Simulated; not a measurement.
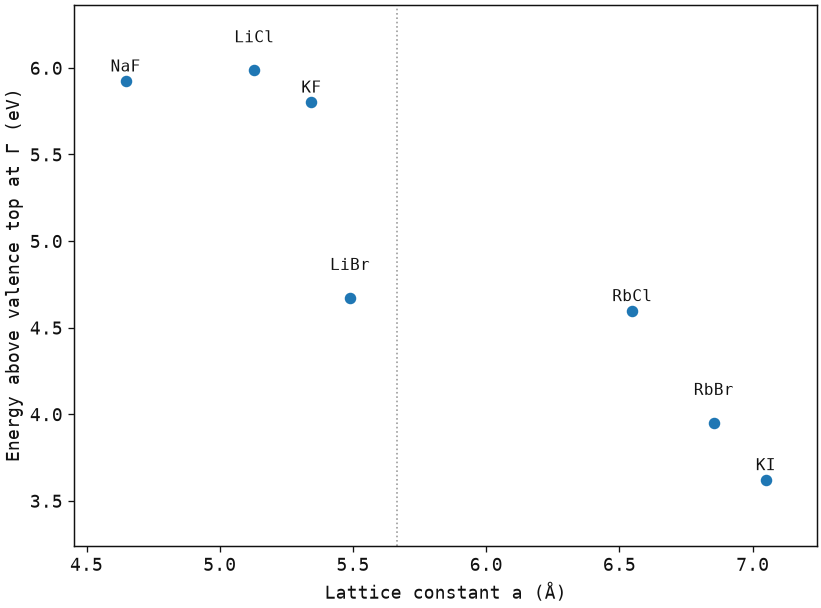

Lowest conduction level at Γ, counted from the valence-band top at Γ, for eight rocksalt crystals against the lattice constant, each in its database cell. All by LAPW with LDA, without spin-orbit coupling, no moments; potentials: all-electron LAPW.

```csv
compound,a (Å),k mesh,Γ (eV)
NaF,4.647,10×10×10,5.92
LiCl,5.130,9×9×9,5.99
KF,5.344,9×9×9,5.80
LiBr,5.489,8×8×8,4.67
RbCl,6.548,6×6×6,4.60
RbBr,6.854,7×7×7,3.95
KI,7.049,8×8×8,3.62
```

**NaCl (a = 5.663 Å, dotted line) is left out. Estimate its value at Γ.**

A straight line through the other values at Γ gives 5.13 eV. The run gives 4.65 eV at Γ, so the line misses by 0.48 eV: a straight line in the lattice constant doesn't capture this level.

**Does the value at Γ follow the lattice constant?**

Loosely: it tends to fall by about 0.9 eV per Å (correlation −0.91). More than one element changes from compound to compound, so size isn't the only cause. The lowest value is 3.62 eV (KI) and the highest 5.99 eV (LiCl).

LDA, GGA and most meta-GGA functionals understate gaps. Spin-orbit coupling is left out, which matters for I and Br.

Cost: 8 timed runs behind this (inputs of 2 atoms) took 2.8 to 8.5 s of wall time each (median 4.9 s), on one thread of Arm Neoverse V2 (where recorded). For example: LDA band structure, 2.8 s; LDA single point, 3.4 s; LDA+D4 band structure, 5.8 s. This isn't a like-for-like benchmark. Some hosts were shared with other jobs. The program was a development build.
